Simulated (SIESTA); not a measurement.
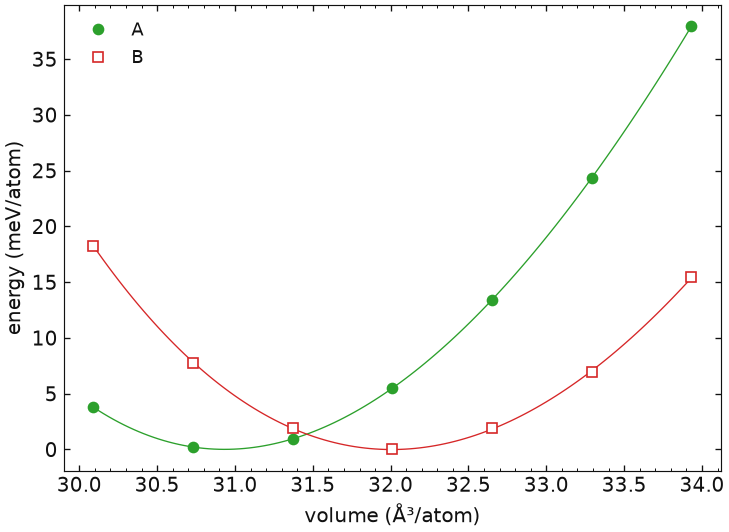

The figure compares two calculations of the energy against volume, each curve from its own zero. The first is for InSe, space group P-6m2 (No. 187).

The cell holds 8 atoms.

Computed with SIESTA 5.4.2: DFT in numerical atomic orbitals with pseudopotentials, no spin polarisation; energies at scaled volumes of the given cell, shape and fractions fixed, counted from the fit's minimum, third-order Birch-Murnaghan fit. Level: LDA.

k mesh 6×6×2; occupations Fermi–Dirac; smearing width 0.05 eV; potentials PseudoDojo 0.4 standard, converted to PSML, two zetas on semicore shells; program settings basis DZP, mesh cutoff 500 Ry.

In the second, the level changes from LDA to PBEsol.

Which of A and B is the second calculation, and what did the change do?

Answer. B. The equilibrium volume rises from 30.93 to 32.01 Å³/atom (+3.5 %) and the bulk modulus falls from 50.0 to 46.5 GPa (−7.0 %).

For both, limits of the calculation: mulliken charges of long orbitals; the atomic fractions, and in a volume scan the shape, are frozen while scaling, which makes layered, chain and framework solids too stiff.

V0 and the bulk modulus come from third-order Birch–Murnaghan fits.

Wall-clock times with 8 atoms in the input: LDA single point (7 runs), 94 s to 1.9 min each; PBEsol single point (7 runs), 96 s to 1.9 min each; LDA equation of state, 12 min; PBEsol equation of state, 12 min. They ran on one thread of Arm Neoverse V2. This isn't a like-for-like benchmark. The hosts were shared, so the times are rough.
